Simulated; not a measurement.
The input:

```
crystal:
  lattice:
    - [0.0, 3.997656, 3.997656]
    - [3.997656, 0.0, 3.997656]
    - [3.997656, 3.997656, 0.0]
  atoms:
    - { symbol: Zn, position: [0.5, 0.5, 0.5] }
    - { symbol: W, position: [0.0, 0.0, 0.0] }
    - { symbol: O, position: [0.725, 0.275, 0.275] }
    - { symbol: O, position: [0.275, 0.725, 0.275] }
    - { symbol: O, position: [0.275, 0.725, 0.725] }
    - { symbol: O, position: [0.725, 0.275, 0.725] }
    - { symbol: O, position: [0.275, 0.275, 0.725] }
    - { symbol: O, position: [0.725, 0.725, 0.275] }
    - { symbol: Sr, position: [0.25, 0.25, 0.25] }
    - { symbol: Sr, position: [0.75, 0.75, 0.75] }
  symmetry: { tolerance: 0.0003 }
kpoints:
  mp_grid: { grid: [7, 7, 7], shift: [0, 0, 0] }
  band_path:
    path:
      - [0.0, 0.0, 0.0]
      - [0.5, 0.0, 0.5]
      - [0.625, 0.25, 0.625]
      - [0.375, 0.375, 0.75]
      - [0.0, 0.0, 0.0]
      - [0.5, 0.5, 0.5]
      - [0.5, 0.25, 0.75]
      - [0.5, 0.0, 0.5]
    npoints: 8
magnetization:
  spin_polarized: false
scf:
  occupations: { method: fermi_dirac }
  lower_state_search: "off"
  max_iter: 200
hamiltonian:
  pseudopotentials: { kind: paw }
  xc: r2scan
basis:
  ecutwfc: 500
  fft_grid_basis: typed
output:
  forces: true
  stress: true
  eigenvalues: true
  bader: true
  populations: true
  elf: true
  write_potential: true
  volumetric_format: npy
  dos:
    e_range: [-12, 8]
    de: 0.05
    projected: { site_lists: { O: [O], Sr: [Sr], W: [W], Zn: [Zn] } }
checkpoint:
  read: saved_state
```

What Bader charges does it give?

The Bader charges are W +2.50 e, Sr +1.64 e, Zn +1.59 e and O −1.23 e. Summed over the cell, Sr gives up most (3.3 e) and O takes most (7.4 e).

The atoms aren't at rest in this cell (largest force 9.0 eV/Å), so the relaxed material can differ. Spin-orbit coupling is left out, which matters for W.

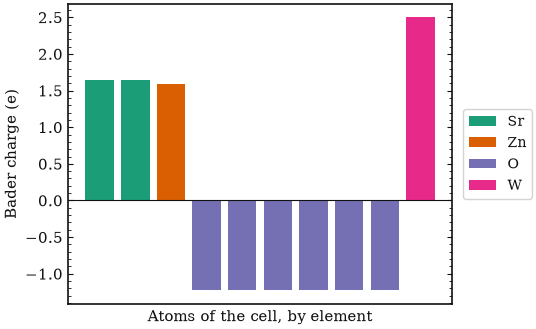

Bader charges of the atoms (positive: electrons lost).

Cost: the run behind this (10 atoms in its input) took 1.8 min on one thread (processor not recorded). The program was a development build.
